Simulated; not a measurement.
## Geometry relaxation of C (part 1 of 5)

- system: C (slab, 7 atoms in the cell)
- method: DFT PBE+D3(BJ), scalar-relativistic, plane waves, PAW, spin-polarised

The structure derives from an entry of the Crystallography Open Database. The input holds or restrains some coordinates. It belongs to a series of runs on one base structure; here: C put at a bridge C-C site. Figures and captions count atoms from 1; the log counts them from 0 in places.

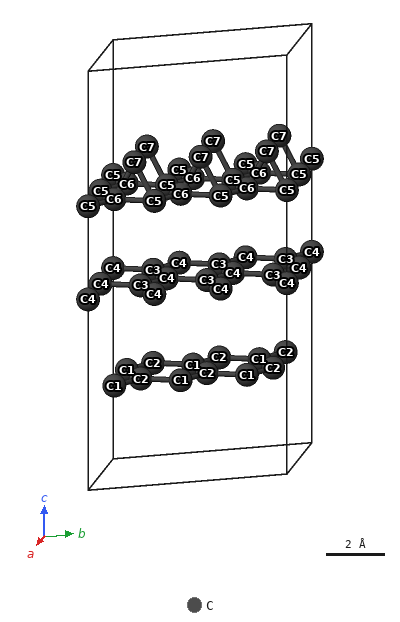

Figure 1. The structure as given in the input (ball-and-stick view of the 2 × 3 repeat of the cell, with the vacuum cut short, seen slightly off an axis; atoms are numbered from 1 in the order of the input). An atom can appear more than once, as a periodic image.

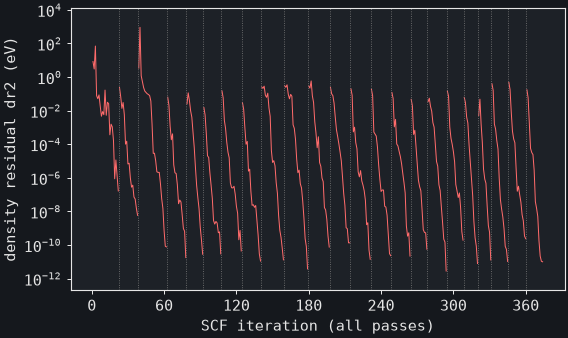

Figure 2. Convergence of the self-consistent field: density residual dr2 against the SCF iteration. The dotted lines part the SCF passes of the relaxation: geometry steps, rejected trials and re-solves on a re-selected basis. The 23 passes take 11 to 24 iterations each, 374 in all.

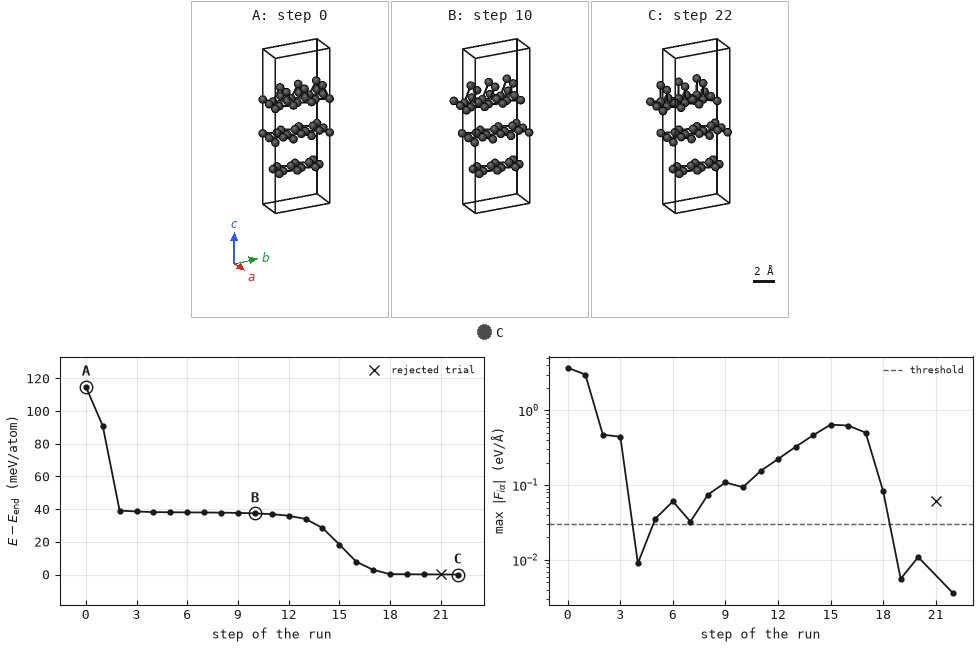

Figure 3. Frames of the restrained relaxation (ball-and-stick view of the 2 × 3 repeat of the cell, with the vacuum cut short, seen slightly off an axis) above the curves, on which the letters mark them (the first geometry is step 0 here and step 1 in the log).

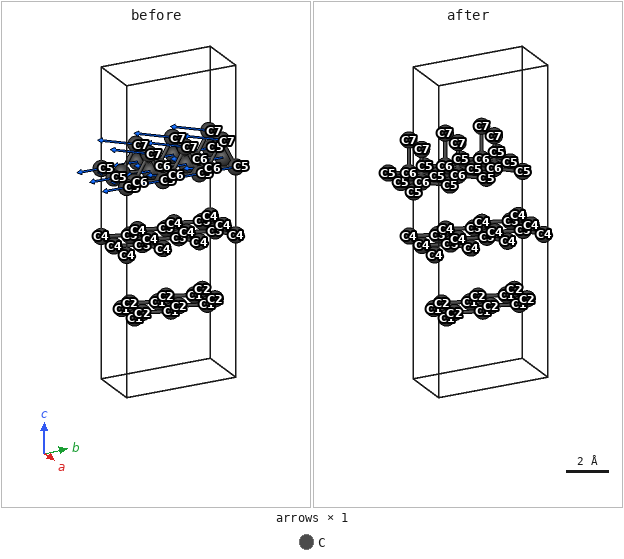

Figure 4. Before (left) and after (right) the restrained relaxation, at one scale (ball-and-stick view of the 2 × 3 repeat of the cell, with the vacuum cut short, seen slightly off an axis). The blue arrows give the displacements, at true length. The energy falls by 115 meV per atom in 22 geometry steps. The largest force component left free by the constraints goes from 3.7 to 0.0036 eV/Å. The line search rejected the trial step at point 21 (counted from 0) and went back. The largest move is that of C7, 1.98 Å. The lattice vectors keep their values. Distances before and after: C5–C7 1.536 → 2.311 Å, C6–C7 1.535 → 1.612 Å, C5–C6 1.423 → 1.439 Å. Near contacts open: C5–C7 (1.54 → 2.31 Å). Among the angles that change: C5–C6–C7 62.4° → 98.4°, C5–C6–C7 103.5° → 98.6°, C6–C5–C6 120.0° → 117.9°. (Atoms are counted from 1 in the order of the input.)

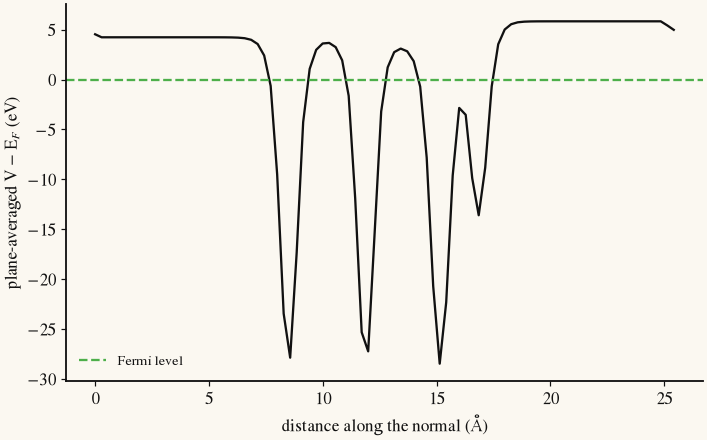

Figure 5. Plane average of the electrostatic potential energy of an electron across the cell, from the Fermi level. The vacuum level lies 5.84 eV above the Fermi level on the upper side and 4.24 eV on the lower.

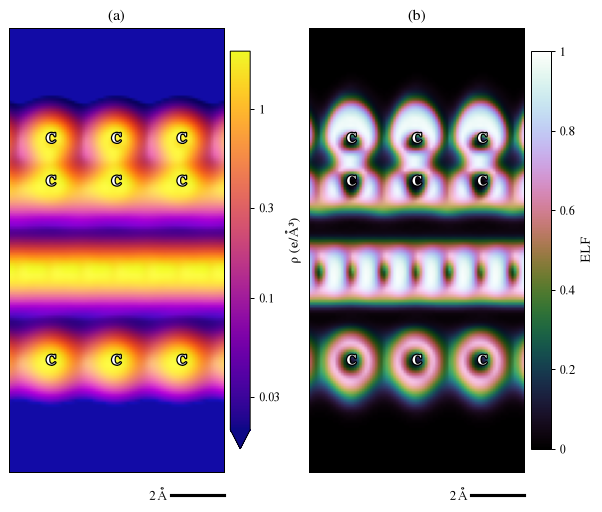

Figure 6. (a) valence charge density (pseudo); (b) electron localisation function on the (010) plane of the calculation cell, a cut from vacuum to vacuum. The density dies away to nearly zero in the vacuum. In a PAW calculation such maps are meaningful between the atoms, not at the nuclei.

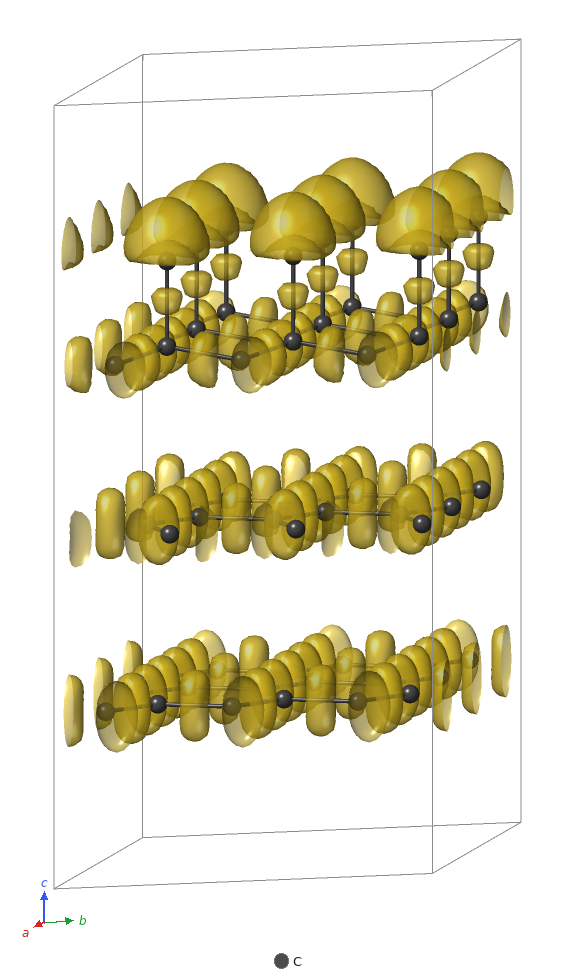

Figure 7. Isosurface of the electron localisation function at 0.8 (yellow), seen slightly off an axis. Only the valence region is drawn (cores and ρ < 0.01 e/Å³ removed). Sticks mark near contacts. Profiles from the grid: C–C (1.42 Å): the ELF peaks at about 0.95 between the atoms (a covalent bond). C–C (1.61 Å): the ELF peaks at about 0.90 between the atoms (a shared electron pair).

These pictures come from the run below.

Input
```yaml
crystal:
  lattice:
    - [2.4650495083, 0.0, 0.0]
    - [-1.2325247542, 2.1347954958, 0.0]
    - [0.0, 0.0, 25.6987123419]
  atoms:
    - { symbol: C, position: [0.6666666667, 0.3333333333, 0.3307558716] }
    - { symbol: C, position: [0.3333333333, 0.6666666667, 0.3308185209] }
    - { symbol: C, position: [0.3333333333, 0.6666666667, 0.4610562199] }
    - { symbol: C, position: [0.0, 0.0, 0.4611188691] }
    - { symbol: C, position: [0.0, 0.0, 0.5913565682] }
    - { symbol: C, position: [0.6666666667, 0.3333333333, 0.5914192174] }
    - { symbol: C, position: [0.8333333333, 0.6666666667, 0.6443401569], spin: 2.0 }
basis:
  ecutwfc: 420
kpoints:
  mp_grid: { grid: [12, 12, 1] }
hamiltonian:
  xc: pbe
  dispersion: d3bj
scf:
  occupations: { method: gaussian, width: 0.05 }
output:
  forces: true
  eigenvalues: true
  populations: true
  write_density: true
  write_potential: true
  elf: true
  volumetric_format: npy
magnetization:
  spin_polarized: true
relax:
  adjacent_minimum: "off"
  f_tol: 0.03
  max_steps: 70
  constraints: [{ sites: [0, 1] }]
efield:
  axis: 3
  dipole_correction: true
  ramp_width: 0.04
```

Run as:
```bash
dft run input.yaml --threads 1 --pin off --max-ram 2560MiB --backend cpu --events-out ev --progress --plain --runs-dir out
```

Log
```
Engine: dft, aarch64-unknown-linux-gnu
Pseudopotentials: kind: paw
Pseudopotential: C, paw, valence charge 4, recommended cutoff 420 eV (normal), C.paw
Functional definition: PBE
  parameter kappa = 0.804
  parameter beta = 0.06672455060314922
  exchange = pbe_x(kappa = kappa, mu = beta*pi^2/3)
  correlation = pbe_c(beta = beta)
Crystal: 7 atoms, lattice volume = 135.236 Å³
Basis set: ecut = 420 eV, 2551 PW (Γ), exchange–correlation on 36×36×360 points (8 copies of the dense FFT grid, shifted against one another)
Bands: 22, of which v1, the nominal top of the filled ones, is band 14 counted from 1 (13 counted from 0)
Symmetry: 2 space group operations
k-points: 43 of 144 (time reversal used)
Non-local potential: C, projectors of the file, l = 0: 2, l = 1: 2, l = 2: 1
PAW form: soft (Blöchl's): semilocal exchange-correlation on the pseudo side does not see the compensation charge
PAW one-centre angular grid: C, 110 points (default); XC on 64 Gauss nodes
Initial density: superposition of atomic densities (neutral atoms: chi_scale 0, normalization atom)
Starting moments: Σ|m| = 2 μB on 1 of 7 sites
Initial wavefunctions: pseudopotential atomic-orbital guess
Functional: x = pbe(κ = 0.804, μ = 0.2195149727645171), c = pbe(β = 0.06672455060314922)
```

Timing: the PBE+D3(BJ) relaxation behind this (7 atoms in its input) took 41 min (wall time) on one thread of Arm Neoverse N1, with a peak memory of 0.55 GiB. The host was shared, and the program was a development build.
